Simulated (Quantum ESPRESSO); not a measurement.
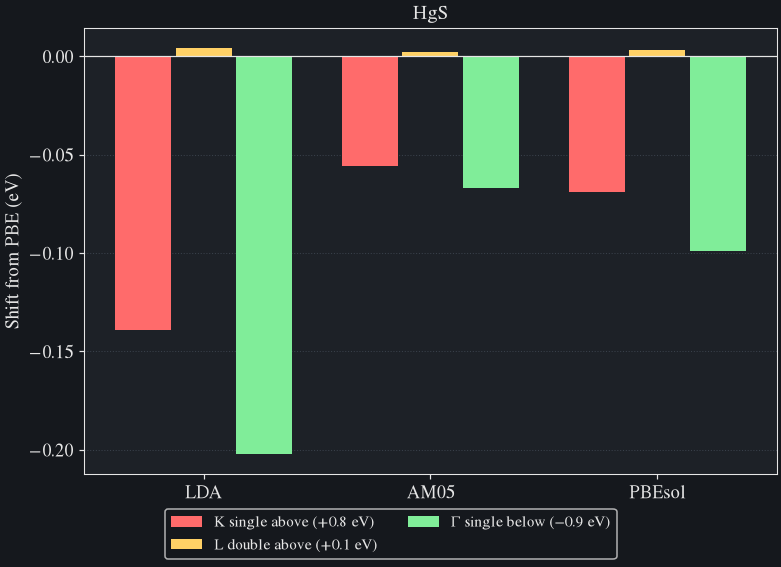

Levels near the Fermi level of rocksalt HgS, space group Fm-3m (No. 225), 2 atoms in the primitive cell (cubic a = 5.582 Å), a metal, by four methods on one cell, as shifts from PBE. Each level is counted from the Fermi level of its run and named by k point, degeneracy (spin aside) and side; the legend gives its PBE energy.

Which method departs most from PBE, and how?

LDA: it moves K single above by −0.14 eV, L double above by 0.00 eV and Γ single below by −0.20 eV. At these levels the other methods stay within 0.10 eV of PBE.

| method | K single above (eV) | L double above (eV) | Γ single below (eV) |
| --- | --- | --- | --- |
| LDA | 0.69 | 0.11 | −1.09 |
| AM05 | 0.77 | 0.11 | −0.95 |
| PBE | 0.83 | 0.11 | −0.89 |
| PBEsol | 0.76 | 0.11 | −0.99 |

Settings. LDA: PseudoDojo 0.4.1 SR LDA standard, 8×8×8 k mesh, 816 eV cutoff, Fermi-Dirac smearing of 0.05 eV (Quantum ESPRESSO 7.5). AM05: PseudoDojo 0.4.1 SR PBE standard, 8×8×8 k mesh, 898 eV cutoff, Fermi-Dirac smearing of 0.05 eV (Quantum ESPRESSO). PBE: PBE with D3(BJ) dispersion, PseudoDojo 0.4.1 SR PBE standard, 8×8×8 k mesh, 898 eV cutoff, Fermi-Dirac smearing of 0.05 eV (Quantum ESPRESSO). PBEsol: PseudoDojo 0.4.1 SR PBEsol standard, 8×8×8 k mesh, 898 eV cutoff, Fermi-Dirac smearing of 0.05 eV (Quantum ESPRESSO 7.5). No run carries moments or holds spin-orbit coupling.

Spin-orbit coupling is left out, which matters for Hg. The usual form of HgS is cinnabar. AM05: the potentials were made for another functional. The Fermi levels are those of this mesh and smearing.

Wall time of the runs with 2 atoms in the input: LDA single point, 24 s; PBE+D3(BJ) single point, 24 s; PBEsol single point, 25 s; AM05 band structure, 49 s. They ran on one thread of Arm Neoverse V1 or Arm Neoverse V2. Each time covers all that its run computed. The hosts were shared, so the times are rough.
